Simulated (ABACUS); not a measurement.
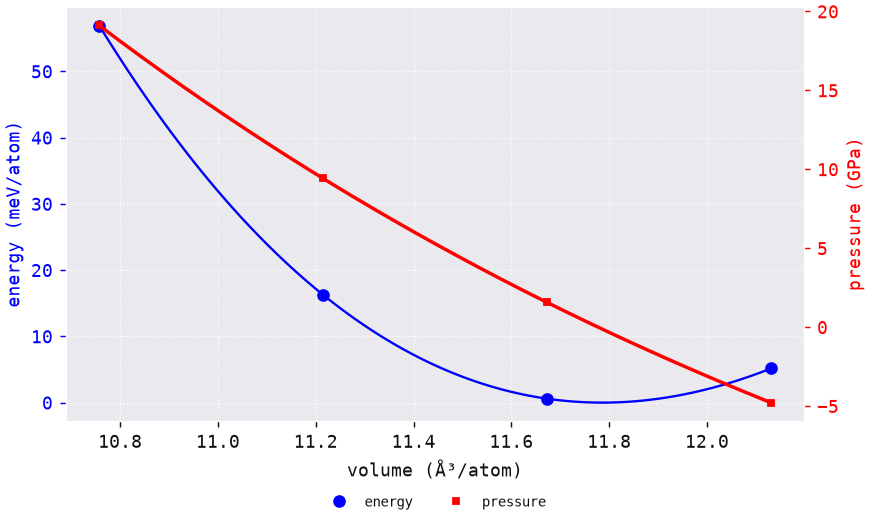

Plotted: energy and pressure against volume for GaN, space group F-43m (No. 216).

Cell as given: a = 3.187 Å, b = 3.187 Å, c = 3.187 Å, α = 60.00°, β = 60.00°, γ = 60.00°; 2 atoms.

How it was computed, with ABACUS 3.10.1: DFT in plane waves or numerical atomic orbitals with pseudopotentials, no spin polarisation; energies at scaled volumes of the given cell, shape and fractions fixed, counted from the fit's minimum, third-order Birch-Murnaghan fit. Level: PBE.

```json
{"setting": "k mesh", "value": "7×7×7"}
{"setting": "occupations", "value": "Fermi–Dirac"}
{"setting": "smearing width", "value": "0.05 eV"}
{"setting": "potentials", "value": "SG15 ONCV 1.2 PBE"}
{"setting": "wave cutoff", "value": "1143 eV"}
{"setting": "density cutoff", "value": "4572 eV"}
{"setting": "program settings", "value": "basis pw"}
```

The numbers behind the figure:

```json
{"volume (Å³/atom)": "10.76", "energy (meV/atom)": "56.92", "pressure (GPa)": "19.11"}
{"volume (Å³/atom)": "11.21", "energy (meV/atom)": "16.27", "pressure (GPa)": "9.42"}
{"volume (Å³/atom)": "11.67", "energy (meV/atom)": "0.60", "pressure (GPa)": "1.57"}
{"volume (Å³/atom)": "12.13", "energy (meV/atom)": "5.15", "pressure (GPa)": "-4.78"}
```

Time and hardware: 5 timed runs behind this (PBE equation of state; inputs of 2 atoms) took 2.2 to 12 s of wall time each (median 3.1 s), on 4 MPI ranks of Intel Xeon 6975P-C (Granite Rapids). Launch command: `OMP_NUM_THREADS=1 mpirun -np 4 abacus > log`. The hosts were shared with other jobs.
